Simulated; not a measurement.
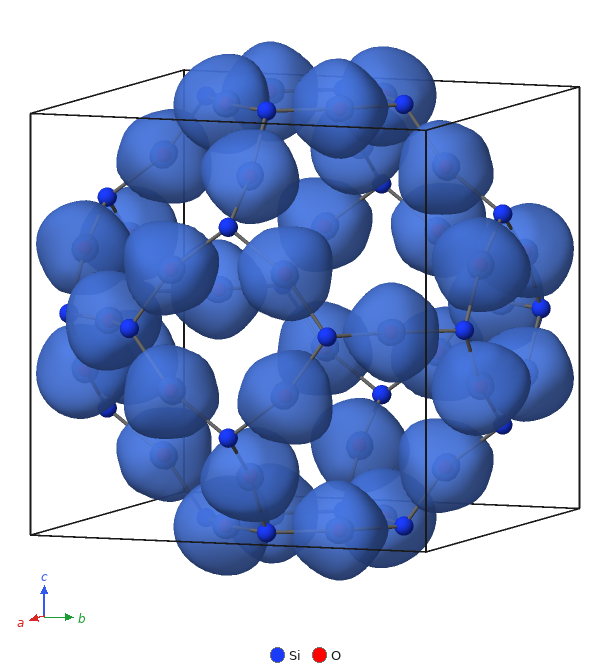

SiO$_{2}$. Isosurface of the electron localisation function at 0.6 (blue), seen slightly off an axis. Only the valence region is drawn (cores and ρ < 0.01 e/Å³ removed). Sticks mark near contacts.

Space group Im-3m; a structure from a database of computed crystals, not necessarily the ambient phase; changed on purpose from its base cell (volume × 1.10, shape and atoms relaxed); computed pressure about −9 GPa in this cell.

All numbers below come from DFT r2SCAN, scalar-relativistic, plane waves, PAW.

```xyz
36
Lattice="9.2259 0.0000 0.0000 0.0000 9.2259 0.0000 0.0000 0.0000 9.2259" Properties=species:S:1:pos:R:3 pbc="T T T"
Si    2.3065    4.6130    0.0000
Si    6.9194    0.0000    4.6130
Si    2.3065    0.0000    4.6130
Si    6.9194    4.6130    0.0000
Si    4.6130    0.0000    2.3065
Si    0.0000    4.6130    6.9194
Si    0.0000    4.6130    2.3065
Si    4.6130    0.0000    6.9194
Si    4.6130    2.3065    0.0000
Si    0.0000    6.9194    4.6130
Si    0.0000    2.3065    4.6130
Si    4.6130    6.9194    0.0000
O     5.9427    0.0000    3.2832
O     1.3297    4.6130    7.8962
O     1.3297    1.3297    4.6130
O     5.9427    5.9427    0.0000
O     5.9427    3.2832    0.0000
O     1.3297    7.8962    4.6130
O     3.2832    0.0000    3.2832
O     7.8962    4.6130    7.8962
O     1.3297    4.6130    1.3297
O     5.9427    0.0000    5.9427
O     0.0000    5.9427    3.2832
O     4.6130    1.3297    7.8962
O     0.0000    3.2832    3.2832
O     4.6130    7.8962    7.8962
O     3.2832    5.9427    0.0000
O     7.8962    1.3297    4.6130
O     0.0000    3.2832    5.9427
O     4.6130    7.8962    1.3297
O     4.6130    1.3297    1.3297
O     0.0000    5.9427    5.9427
O     3.2832    3.2832    0.0000
O     7.8962    7.8962    4.6130
O     3.2832    0.0000    5.9427
O     7.8962    4.6130    1.3297
```

> Describe the localisation domains.

The ELF exceeds this value in 24 regions on O in which the atom's valence shell and bonds are merged, counted in one cell of 36 atoms. Any copies at cell faces, edges or corners count once.

Values along some short contacts:
Si–O (1.65 Å): the ELF peaks at about 0.85 between the atoms, as expected for a polar covalent bond.

Time and hardware: the r2SCAN relaxation behind this (18 atoms in its input) took 34 s of wall time on 4 threads of virtual AMD Turin (Zen 5), with a peak memory of 1.9 GiB. The command was `dft run input.yaml --threads 4 --pin off --max-ram 10240MiB --backend cpu --events-out ev --progress --plain --runs-dir out`. The host was shared with other jobs. The program was a development build.
